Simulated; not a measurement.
GaN

The calculation's input:

```
crystal:
  lattice:
    - [0.0, 1.99911965, 1.99911965]
    - [1.99911965, 0.0, 1.99911965]
    - [1.99911965, 1.99911965, 0.0]
  atoms:
    - { symbol: Ga, position: [0.5, 0.5, 0.5] }
    - { symbol: "N", position: [0.0, 0.0, 0.0] }
kpoints:
  mp_grid: { grid: [13, 13, 13] }
scf:
  occupations: { method: fermi_dirac, width: 0.02 }
hamiltonian:
  xc: pbe
  pseudopotentials: { kind: paw }
output:
  forces: true
  stress: true
  eigenvalues: true
  efg: { contact_densities: true }
  write_density: true
  write_potential: true
  elf: true
  volumetric_format: npy
```

Command:

```sh
dft run input.yaml --threads 1 --pin off --max-ram 3072MiB --backend cpu --events-out ev --progress --plain --runs-dir out
```

Below, planes, directions and counts refer to the conventional cell (a = 4.00 Å, b = 4.00 Å, c = 4.00 Å, α = 90.00°, β = 90.00°, γ = 90.00°).

Space group Fm-3m; computed pressure about 64 GPa in this cell.

Method: DFT, PBE, PAW with the program's default frozen-core files, scalar-relativistic.

### Predict the valence pseudo-density and electron localisation function between the atoms.

Ga–N (2.00 Å): ρ at the midpoint is about 0.65 e/Å³; the ELF peaks at about 0.80 in the valence shell of N, 0.6 Å from its nucleus, and is about 0.35 at the midpoint.

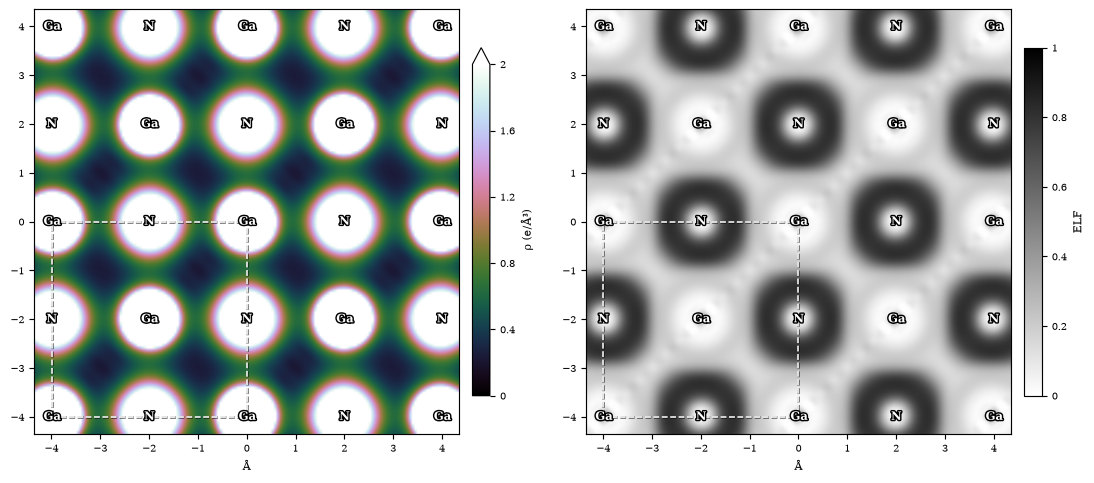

Computed valence pseudo-density and electron localisation function on the (010) plane of the conventional cell, in this order. 

In a PAW calculation such maps are meaningful between the atoms, not at the nuclei.

The run behind this (2 atoms in its input) took 4.6 s of wall time on one thread of Intel Xeon Platinum 8175M (Skylake/Cascade Lake), with a peak memory of 0.38 GiB. The host was shared, and the program was a development build.
